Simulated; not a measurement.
System: SiO₂, space group P6_422 (No. 181).

Input of the run:
```
crystal:
  lattice:
    - [5.0386983833, 0.0, 0.0]
    - [-2.5193491916, 4.3636408019, 0.0]
    - [0.0, 0.0, 5.5248550046]
  atoms:
    - { symbol: Si, position: [0.0, 0.5, 0.3333333333] }
    - { symbol: Si, position: [0.5, 0.5, 0.6666666667] }
    - { symbol: Si, position: [0.5, 0.0, 0.0] }
    - { symbol: O, position: [0.5843949026, 0.7921974513, 0.8333333333] }
    - { symbol: O, position: [0.7921974513, 0.5843949026, 0.5] }
    - { symbol: O, position: [0.7921974513, 0.2078025487, 0.1666666667] }
    - { symbol: O, position: [0.4156050974, 0.2078025487, 0.8333333333] }
    - { symbol: O, position: [0.2078025487, 0.4156050974, 0.5] }
    - { symbol: O, position: [0.2078025487, 0.7921974513, 0.1666666667] }
basis:
  ecutwfc: 420
kpoints:
  mp_grid: { grid: [6, 6, 4] }
hamiltonian:
  xc: lda
scf:
  occupations: { method: fixed }
output:
  eigenvalues: true
phonons:
  method: dfpt
  dielectric: true
  rigid_motions: translations
  eigenvectors: true
```

Launched with:
```bash
dft run input.yaml --threads 4 --pin off --max-ram 12288MiB --backend cpu --events-out ev --progress --plain --runs-dir out
```

How it was computed, with an electronic-structure code: harmonic phonon frequencies at the zone centre with atoms at rest in the given cell, without the long-range term of polar modes, the three translations left out, imaginary frequencies are negative; plane waves with PAW datasets, Γ-centred k mesh. Level: LDA, no spin polarisation.

- wave cutoff: 420 eV
- k mesh: 6×6×4
- occupations: fixed
- pressure: 0 GPa
- phonon method: linear response

Predict the zone-centre optical phonon frequencies (the three acoustic modes are left out).

One mode is imaginary, the softest at 72.1i cm⁻¹, so the structure is dynamically unstable. The highest mode lies at 1199.5 cm⁻¹ (without the field of polar modes).

| frequency (cm⁻¹) |
| --- |
| −72.1 |
| 66.5 |
| 66.5 |
| 233.4 |
| 233.4 |
| 345.1 |
| 379.7 |
| 379.7 |
| 392.5 |
| 393.3 |
| 393.3 |
| 402.2 |
| 422.8 |
| 672.0 |
| 672.0 |
| 771.3 |
| 777.9 |
| 777.9 |
| 1101.4 |
| 1101.4 |
| 1106.4 |
| 1126.4 |
| 1199.5 |
| 1199.5 |

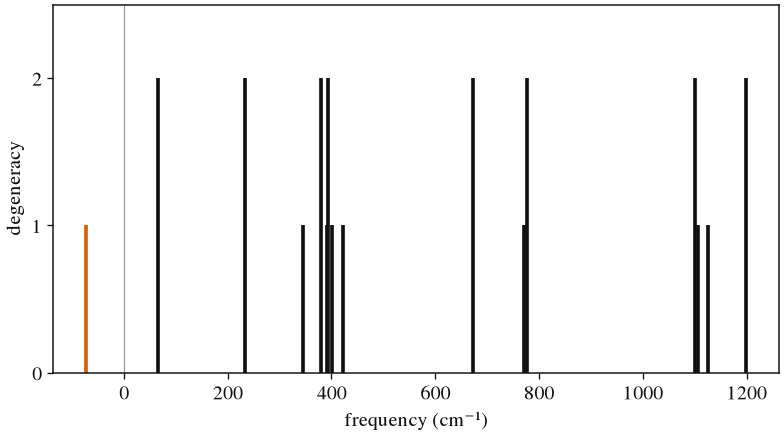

Imaginary frequencies are drawn as negative.

The LDA phonon run behind this took 46 s of wall time on 4 threads of Intel Xeon Platinum 8375C (Ice Lake), with a peak memory of 1.5 GiB. The host was shared, and the program was a development build.
